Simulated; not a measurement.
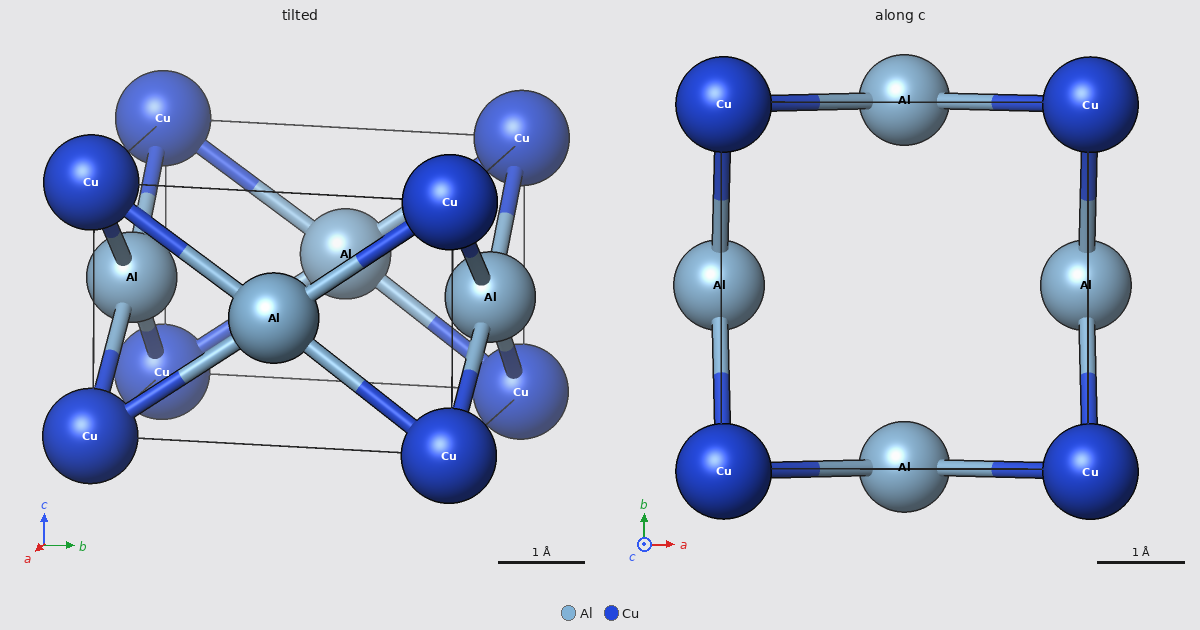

The image is a ball-and-stick drawing of a crystal, viewed slightly off an axis and along the c axis. One simulation cell is framed, with atoms on its boundary repeated.

Input used:
```yaml
crystal:
  lattice:
    - [4.2645451652, -0.0007799846, -0.04105182]
    - [-0.0007799846, 4.2645451652, -0.04105182]
    - [-0.02891313, -0.02891313, 2.9955448336]
  atoms:
    - { symbol: Al, position: [0.499141845, 0.0058142481, 0.4985493757] }
    - { symbol: Al, position: [-0.0058142481, 0.500858155, 0.5014506243] }
    - { symbol: Cu, position: [0.0066724031, -0.0066724031, 0.0] }
basis:
  ecutwfc: 420
kpoints:
  mp_grid: { grid: [10, 10, 12] }
hamiltonian:
  xc: pbesol
scf:
  occupations: { method: gaussian, width: 0.1 }
output:
  forces: true
  stress: true
  eigenvalues: true
```
Run as:
```sh
dft run input.yaml --threads 1 --pin off --max-ram 1331MiB --backend cpu --events-out ev --progress --plain --runs-dir out
```

The numbers come from an electronic-structure code, DFT PBEsol, scalar-relativistic, plane waves, PAW, using 420 eV cutoff, a 10×10×12 mesh of k-points, Gaussian smearing of 0.1 eV, no spin polarisation.

Is the electronic structure metallic or gapped?

Answer. No gap: in this calculation bands cross the Fermi level.

What is the computed pressure?

Answer. The computed pressure is -9.7 GPa (stretched: it would shrink). The stress isn't hydrostatic: its largest component is 10.9 GPa in size.

Provenance: a structure listed in the Materials Project. The cell was then strained or its atoms displaced on purpose. It went into a calculation with the program.

At this level of theory the cell isn't at rest (stretched, at -10 GPa), so its distances can differ from those at equilibrium, the more so the softer the solid.

Time and hardware: the PBEsol single point behind this (3 atoms in its input) took 51 s of wall time on one thread (processor not recorded). The program was a development build.
